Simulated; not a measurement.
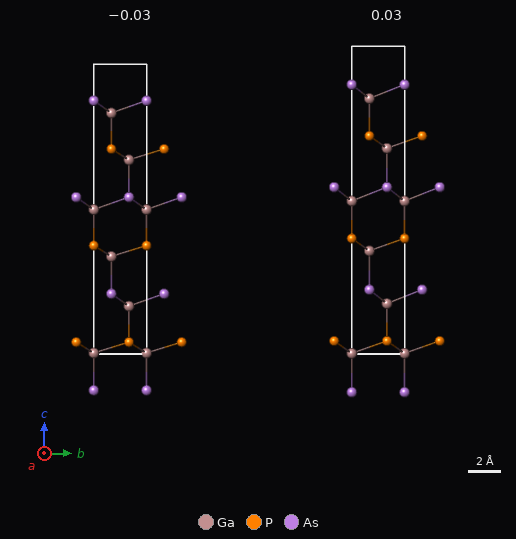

Crystalline Ga2AsP (set up in R3m), under strain along c alone (the other axes held, atoms relaxed), with energies (extrapolated to zero smearing) counted from the relaxed crystal, which is the row at zero. The picture shows the first and the last member. Style: ball-and-stick. Shown: the cell of the calculation, along the a axis.

Computed with an electronic-structure code: DFT r2SCAN, scalar-relativistic, plane waves, PAW. (plane-wave cutoff 500 eV; k-point mesh 12 × 12 × 2; occupations gaussian; smearing width 0.02 eV; no spin polarisation; atoms relaxed in a fixed cell; force threshold 0.008 eV/Å)

```
strain  energy (meV/atom)  a (Å)   c (Å)  band gap (eV)
 −0.03              10.61  3.930  18.684           1.27
−0.015                  ?      ?       ?              ?
   0.0               0.00  3.930  19.262           1.46
 0.015               2.48  3.930  19.550           1.35
  0.03               9.70  3.930  19.839           1.17
```

Q: Fill in the missing row.

A: A parabola through three neighbouring rows (−0.03, 0.0, 0.015) gives, with Lagrange weights, (0.3333)(10.61) + (1.0000)(0.00) + (−0.3333)(2.48) = 2.71 meV/atom. The calculation gives 2.60 meV/atom (a = 3.930 Å, c = 18.973 Å). The estimate is 0.11 meV/atom too high. For the gap a parabola through the rows −0.03, 0.0, 0.015 gives 1.43 eV, and the calculation 1.45 eV (semilocal gaps, lower than measured ones as a rule). From the first member to the last: As–Ga 2.405 → 2.506 Å, Ga–P 2.320 → 2.408 Å, As–Ga 2.406 → 2.440 Å.

The whole series:

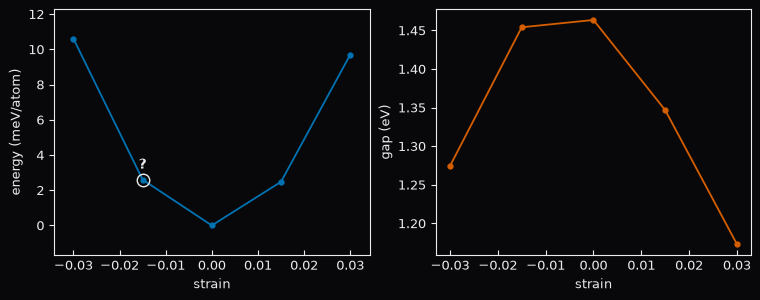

Whether another phase lies lower wasn't checked.

Wall times with 12 atoms in the input, where recorded: r2SCAN single point, 2.7 min on one thread of Arm Neoverse V1; r2SCAN relaxation (4 runs), 2.6 to 3.3 min each on one thread of AMD EPYC 9R45 (Zen 5). Launch command: `dft run input.yaml --threads 1 --pin off --max-ram 2560MiB --backend cpu --events-out ev --progress --plain --runs-dir out`. Each time covers all that its run computed. The hosts were shared, and the program was a development build.
